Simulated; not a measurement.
System: W, space group Im-3m (No. 229).

Structure:
```cif
data_structure
_symmetry_space_group_name_H-M 'P 1'
_symmetry_Int_Tables_number 1
_cell_length_a 2.7666
_cell_length_b 2.7666
_cell_length_c 2.7666
_cell_angle_alpha 109.471
_cell_angle_beta 109.471
_cell_angle_gamma 109.471
_cell_volume 16.30
loop_
_atom_site_label
_atom_site_type_symbol
_atom_site_fract_x
_atom_site_fract_y
_atom_site_fract_z
_atom_site_occupancy
W1 W 0.00000 0.00000 0.00000 1
```

One of the inputs:
```
crystal:
  lattice:
    - [-1.5973, 1.5973, 1.5973]
    - [1.5973, -1.5973, 1.5973]
    - [1.5973, 1.5973, -1.5973]
  atoms:
    - { symbol: W, position: [0.0, 0.0, 0.0] }
kpoints:
  mp_grid: { grid: [14, 14, 14] }
  band_path:
    path:
      - [0.0, 0.0, 0.0]
      - [0.5, -0.5, 0.5]
      - [0.0, 0.0, 0.5]
      - [0.0, 0.0, 0.0]
      - [0.25, 0.25, 0.25]
      - [0.5, -0.5, 0.5]
      - [0.25, 0.25, 0.25]
      - [0.0, 0.0, 0.5]
    npoints: 8
scf:
  occupations: { method: fermi_dirac, width: 0.08 }
hamiltonian:
  xc: pbe
  pseudopotentials: { kind: all_electron, lapw: { basis_error: 0.001 } }
output:
  forces: true
  stress: true
  eigenvalues: true
  populations: true
  dos: { projected: true, de: 0.2, e_range: [-14, 8] }
```

Calculation: periodic Kohn-Sham DFT of a crystal at fixed atoms, scaled to the stated factor times the given cell; pressure positive in compression, energy less spherical unpolarised free atoms. Level: PBE.

```
           setting              value
            method  all-electron LAPW
        relativity             scalar
            k mesh           14×14×14
       occupations        Fermi–Dirac
    smearing width            0.08 eV
basis error target       1 (meV/atom)
           nucleus           Gaussian
```

V(given) is 16.30 Å³/atom.

What does the calculation give for the energy less free atoms and pressure against V/V(given)? The V/V(given) takes the values 0.941, 0.980, 1.000, 1.020, 1.060.

A third-order Birch–Murnaghan fit gives V0 = 16.15 Å³/atom, B0 = 300 GPa and B′ = 4.0. The energy less free atoms is −11.3883 eV/atom at V/V(given) 0.941 and −11.3651 eV/atom at 1.060; the lowest computed point is at V/V(given) 1.000 (−11.4297 eV/atom), and no other minimum shows. The pressure falls from 17.4 GPa at V/V(given) 0.941 to −17.7 GPa at 1.060, and changes sign near 0.991.

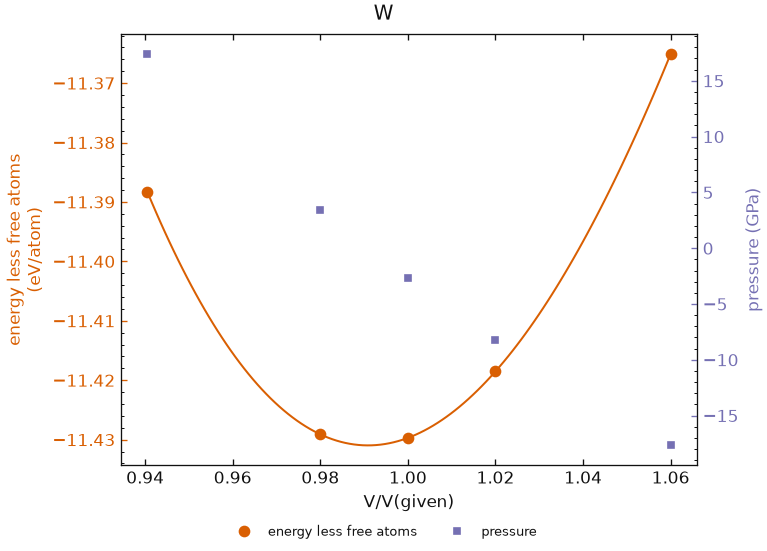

Limits of the calculation: no spin-orbit coupling on heavy atoms.

Timing: 5 timed runs behind this took 6.6 to 9.8 s of wall time each (median 7.5 s), on one thread (processor not recorded). The program was a development build.
